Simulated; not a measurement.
## MgZnO2: a failed or faulty run and its cure

System: MgZnO2 (4 atoms in the cell).
Method of run A: DFT, PBE, plane waves, PAW.

The structure derives from a Materials Project entry. Text and figures count atoms from 1; the logs count them from 0 in places.

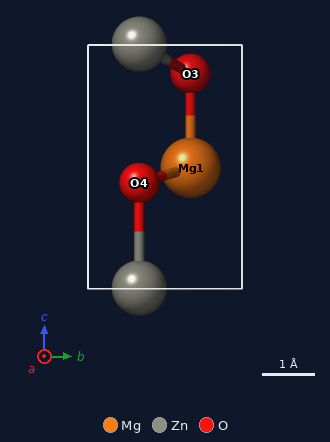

**Figure 1.** The structure (ball-and-stick view of the cell of the calculation, along the a axis; atoms are numbered from 1 in the order of the input). Near neighbours in the crystal (not all of them lie inside the picture): Mg has 4 O at 1.83 to 2.02 Å; Zn has 4 O at 2.04 to 2.08 Å; O has 1 Mg at 1.83 Å and 3 Zn at 2.08 Å; O has 3 Mg at 2.02 Å and 1 Zn at 2.04 Å.

### Input, run A
```yaml
crystal:
  lattice:
    - [3.4549816297, 0.0, 0.0]
    - [-1.7274908148, 2.992101861, 0.0]
    - [0.0, 0.0, 4.7416167887]
  atoms:
    - { symbol: Xx, position: [0.3333333333, 0.6666666667, 0.4968516778] }
    - { symbol: Zn, position: [0.6666666667, 0.3333333333, 0.0037502619] }
    - { symbol: O, position: [0.3333333333, 0.6666666667, 0.8823990445] }
    - { symbol: O, position: [0.6666666667, 0.3333333333, 0.4347422512] }
basis:
  ecutwfc: 520.0
kpoints:
  mp_grid: { grid: [9, 9, 6] }
hamiltonian:
  xc: pbe
scf:
  occupations: { method: gaussian, width: 0.05 }
  max_iter: 60
output:
  forces: true
  eigenvalues: true
  stress: true
```

Launched with:
```bash
dft run input.yaml --threads 1 --pin off --max-ram 2048MiB --backend cpu --events-out ev --progress --plain --runs-dir out
```

Hardware: 1 thread of AMD EPYC (Zen 3), 16 GiB of memory available, shared host.

### Output (run A)
```
Error: YAML parse error: error: line 7 column 17: `Xx` is not an element symbol (H … Og, case-exact)
 --> <input>:7:17
  |
5 |     - [0.0, 0.0, 4.7416167887]
6 |   atoms:
7 |     - { symbol: Xx, position: [0.3333333333, 0.6666666667, 0.4968516778] }
  |                 ^ `Xx` is not an element symbol (H … Og, case-exact)
8 |     - { symbol: Zn, position: [0.6666666667, 0.3333333333, 0.0037502619] }
9 |     - { symbol: O, position: [0.3333333333, 0.6666666667, 0.8823990445] }
  |
```

### Diagnose this run and give a change of the input that cures it.

This input holds a deliberate fault: an unknown element (`crystal.atoms[0].symbol`). The program refused the input: “YAML parse error: error: line 7 column 17: `Xx` is not an element symbol (H … Og, case-exact) --> <input>:7:17 | 5 | - [0.0, 0.0, 4.7416167887] 6 | atoms: 7 | - { symbol: Xx, position: [0.3333333333, 0.6666666667, 0.4968516778] } | ^ `Xx` is not an element symbol (H … Og, case-exact) 8 | - { symbol: Zn, position: …”

A run of the same system that converges differs from this input as follows (lines with − go, lines with + come):
```diff
-    - { symbol: Xx, position: [0.3333333333, 0.6666666667, 0.4968516778] }
+    - { symbol: Mg, position: [0.3333333333, 0.6666666667, 0.4968516778] }
-  max_iter: 60
```

### Output, shortened to warnings, some set-up lines, iterations and results (run B)
```
Basis set: ecut = 520 eV, 1289 PW (Γ), exchange–correlation on 54×54×72 points (8 copies of the dense FFT grid, shifted against one another)
Symmetry: 6 space group operations
k-points: 62 of 486 (time reversal used)
Initial density: superposition of atomic densities (neutral atoms: chi_scale 0, normalization atom), corrected by the library's trained network
[...]
SCF iter   1: F=—  HF=-6380.500958 eV  |F-HF|=—  |Δ(HF+E_count)|=         —  Δρ=1.80e-3  dr2=1.02e-3  ethr=1.77e-3  ⟨swp⟩=5.9  Hψ=6424  notcnv=0
SCF iter   2: F=—  HF=-6380.500617 eV  |F-HF|=—  |Δ(HF+E_count)|=   3.41e-4  Δρ=9.14e-4  dr2=2.14e-4  ethr=2.99e-6  ⟨swp⟩=2.4  Hψ=2836  notcnv=0
SCF iter   3: F=—  HF=-6380.500602 eV  |F-HF|=—  |Δ(HF+E_count)|=   1.51e-5  Δρ=4.44e-4  dr2=8.65e-5  ethr=6.29e-7  ⟨swp⟩=2.0  Hψ=2250  notcnv=0
SCF iter   4: F=—  HF=-6380.500640 eV  |F-HF|=—  |Δ(HF+E_count)|=   3.79e-5  Δρ=1.37e-4  dr2=5.40e-6  ethr=2.54e-7  ⟨swp⟩=2.0  Hψ=1931  notcnv=0
SCF iter   5: F=—  HF=-6380.500639 eV  |F-HF|=—  |Δ(HF+E_count)|=   4.68e-7  Δρ=5.50e-5  dr2=1.94e-6  ethr=1.59e-8  ⟨swp⟩=2.0  Hψ=2337  notcnv=0
SCF iter   6: F=—  HF=-6380.500640 eV  |F-HF|=—  |Δ(HF+E_count)|=   1.37e-6  Δρ=4.82e-5  dr2=7.66e-7  ethr=5.71e-9  ⟨swp⟩=2.0  Hψ=2356  notcnv=0
SCF iter   7: F=—  HF=-6380.500640 eV  |F-HF|=—  |Δ(HF+E_count)|=   1.97e-7  Δρ=1.69e-5  dr2=1.08e-7  ethr=2.25e-9  ⟨swp⟩=2.0  Hψ=1994  notcnv=0
SCF iter   8: F=-6380.500640 eV  HF=-6380.500640 eV  |F-HF|=1.62e-8  |Δ(HF+E_count)|=   1.68e-9  Δρ=8.68e-6  dr2=3.42e-8  ethr=2.94e-10  ⟨swp⟩=5.3  Hψ=5634  notcnv=0
SCF 1 converged in 8 iterations: F = -6380.500640 eV  dr2 = 3.42e-8
SCF converged after 8 iterations
Free energy (F): -6380.500640 eV
Harris-Foulkes:  -6380.500640 eV  (|F-HF|=1.62e-8)
Internal energy: -6380.500640 eV  (E = F + TS)
E sigma→0 (E₀):  -6380.500640 eV
Fermi energy:    6.569695 eV
--- Per-component energies (eV) ---
  E_band       = -315.129408
  E_kinetic    = 558.002902
  E_local      = -3928.207153  (includes V_loc(G=0)·N_el)
  E_nonlocal   = 811.398943
  E_hartree    = 1512.379906
  E_xc         = -313.751627
  E_vxc        = -277.752928  (∫ρ·V_xc dr)
  E_paw        = -2440.781893  (= ΣΔE_a)
  E_vpaw       = -503.326250  (= ΣTr[D̂ρ^β])
  E_aug_tail   = 0.001584  (compensation charges beyond the density's cutoff)
  E_ewald      = -2579.543301
  E_smearing   = -0.000000  (= −TS)
  E_closure    = -0.000000  (closes the sum)
  Σ components = -6380.500640   (vs F -6380.500640, Δ=0.00e0)
--- Forces (eV/Å), atoms counted from 1 ---
  atom   1  Mg     0.00000000    -0.00000000    -1.45981324
  atom   2  Zn    -0.00000000     0.00000000    -0.34017750
  atom   3  O      0.00000000     0.00000000     2.90590993
  atom   4  O     -0.00000000     0.00000000    -1.10587707
  max |Σ_I F_I| component: 4.21e-5 eV/Å
--- Stress (GPa, compression-positive) ---
       -6.178028       0.000000       0.000000
        0.000000      -6.178028      -0.000000
        0.000000      -0.000000      11.424168
  P = ⅓ Tr σ = -0.3106 GPa (-3.106 kbar)
```

### The two runs side by side

| quantity | run A | run B |
| --- | --- | --- |
| outcome | refused | converged |
| free energy per atom (eV) | – | −1595.1252 |
| gap on the mesh (eV) | – | 1.79 |
| pressure (GPa) | – | −0.31 |
| volume per atom (Å³) | – | 12.25 |
| largest force (eV/Å) | – | 2.906 |
| SCF iterations | – | 8 |
| irreducible k-points | – | 62 |
| plane waves at Γ | – | 1289 |
